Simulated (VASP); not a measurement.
# A series of single points on ScAl

System: ScAl (Pm-3m, 2 atoms in the cell).
Method: Kohn-Sham DFT of a periodic cell, PBE, VASP PAW PBE potentials, recommended, no spin polarisation (VASP 6.6.1).

The 7 runs differ only in the geometry, by an even scaling of the cell at fixed fractional positions. The structure derives from a Materials Project entry.

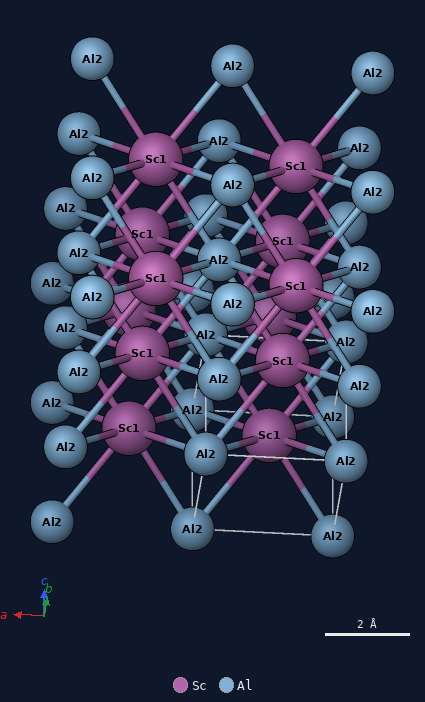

Figure 1. The structure of run 4 (ball-and-stick view of the cell of the calculation, repeated 2 × 3 × 2, seen at an oblique angle; atoms are numbered from 1 in the order of the input).

## INCAR of run 4
```
ALGO     = Normal         # electronic algorithm
EDIFF    = 1E-7           # SCF threshold, eV
ENCUT    = 520            # plane-wave cutoff, eV
GGA      = PE             # functional
ISIF     = 2              # what is computed and relaxed
ISMEAR   = -1             # smearing method
LASPH    = True           # aspherical terms in the spheres
LCHARG   = False          # write CHGCAR
LREAL    = False          # projectors in reciprocal space
LWAVE    = False          # write WAVECAR
NBANDS   = 14             # bands
NELM     = 100            # most SCF steps
PREC     = Accurate       # precision mode
SIGMA    = 0.05           # smearing width, eV
```

## KPOINTS of run 4
```
k-points
0
Gamma
  8 8 8
```

## POSCAR of run 4
```
ScAl
1.0
    3.3703489700      0.0000000000      0.0000000000
    0.0000000000      3.3703489700      0.0000000000
    0.0000000000      0.0000000000      3.3703489700
Sc Al
1 1
Direct
    0.5000000000      0.5000000000      0.5000000000
    0.0000000000      0.0000000000      0.0000000000
```

Command:
```bash
cat potpaw_PBE.64/Sc_sv/POTCAR potpaw_PBE.64/Al/POTCAR > POTCAR
mpirun -np 1 vasp_std > vasp.out
```

Run 5 has the same physical settings and fractional positions; its lattice vectors (Å) are:
```
   3.392670    0.000000    0.000000
   0.000000    3.392670    0.000000
   0.000000    0.000000    3.392670
```

## Results, with one run withheld

```tsv
run	volume per atom (Å³)	free energy per atom, from the lowest run given (meV)	pressure (GPa)
1	17.994	24.19	6.25
2	18.377	11.61	4.21
3	18.759	3.69	2.35
4	19.142	0.00	0.67
5	19.525	?	?
6	19.908	3.72	−2.22
7	20.291	10.42	−3.46
```

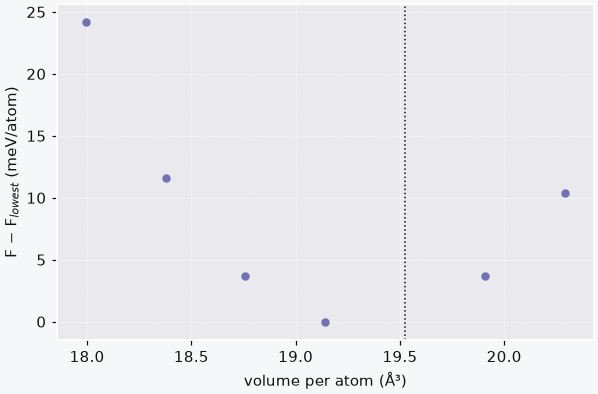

Figure 2. Free energy per atom of the runs given; the dotted line marks run 5.

Fit the runs given and predict run 5.

A cubic polynomial in V^(−2/3) (the Birch–Murnaghan form), fitted to the 6 runs given, misses them by at most 0.01 meV per atom. With x = V^(−2/3) − 0.14020 Å⁻², it reads F = 0.53222 + 1413.6 x + 5.4155e+05 x² + 1.5495e+05 x³ (meV per atom). At run 5 it gives 0.13 meV per atom, and the run itself gives 0.13. The slope of the fit gives a pressure −dF/dV of −0.80 GPa there, and the run prints −0.85 GPa. The two needn't agree exactly: the fit is approximate, and the printed stress carries an error of its own. The fit has its minimum at 19.319 Å³ per atom, where V d²F/dV² gives 76.9 GPa: the bulk modulus at this level, since symmetry fixes the shape and the positions.

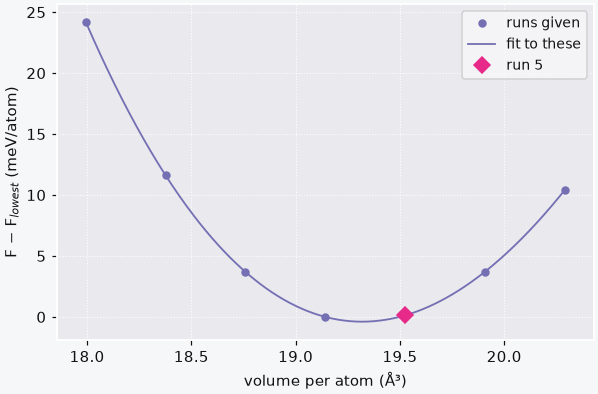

Figure 3. The fit and the withheld run.

## OSZICAR and lines of OUTCAR (run 5)
```
N       E                     dE             d eps       ncg     rms          rms(c)
DAV:   1     0.121205552444E+03    0.12121E+03   -0.68158E+03  1020   0.941E+02
DAV:   2    -0.889027856653E+01   -0.13010E+03   -0.12628E+03   988   0.304E+02
DAV:   3    -0.119632099231E+02   -0.30729E+01   -0.30227E+01  1438   0.590E+01
DAV:   4    -0.120372034173E+02   -0.73993E-01   -0.73951E-01  1180   0.795E+00
DAV:   5    -0.120404973698E+02   -0.32940E-02   -0.32938E-02  1524   0.147E+00    0.712E+00
DAV:   6    -0.109362421512E+02    0.11043E+01   -0.19285E+00  1504   0.198E+01    0.196E+00
DAV:   7    -0.109013375765E+02    0.34905E-01   -0.83115E-02  1614   0.260E+00    0.927E-01
DAV:   8    -0.108888237178E+02    0.12514E-01   -0.13059E-02  1226   0.115E+00    0.192E-01
DAV:   9    -0.108884934216E+02    0.33030E-03   -0.11129E-03  1530   0.561E-01    0.108E-01
DAV:  10    -0.108884693953E+02    0.24026E-04   -0.14043E-04  1514   0.157E-01    0.224E-02
DAV:  11    -0.108884673097E+02    0.20857E-05   -0.20406E-05  1506   0.710E-02    0.815E-03
DAV:  12    -0.108884663964E+02    0.91328E-06   -0.29573E-06  1482   0.284E-02    0.269E-03
DAV:  13    -0.108884663872E+02    0.91813E-08   -0.49919E-08   618   0.204E-03
   1 F= -.10888466E+02 E0= -.10883644E+02  d E =-.964456E-02
[... from OUTCAR:]
  free energy    TOTEN  =       -10.88846639 eV
  energy without entropy =      -10.87882183  energy(sigma->0) =      -10.88364411
 E-fermi :   5.9176     XC(G=0): -10.2318     alpha+bet :-12.9428
  free  energy   TOTEN  =       -10.8884663872 eV
  energy  without entropy=      -10.8788218295  energy(sigma->0) =      -10.88364411
```

Wall time of the runs with 2 atoms in the input: PBE equation of state (6 runs), 15 to 18 s each; PBE single point, 18 s. They ran on one MPI rank of Intel Xeon Platinum 8488C (Sapphire Rapids). This isn't a like-for-like benchmark. The hosts were shared with other jobs.
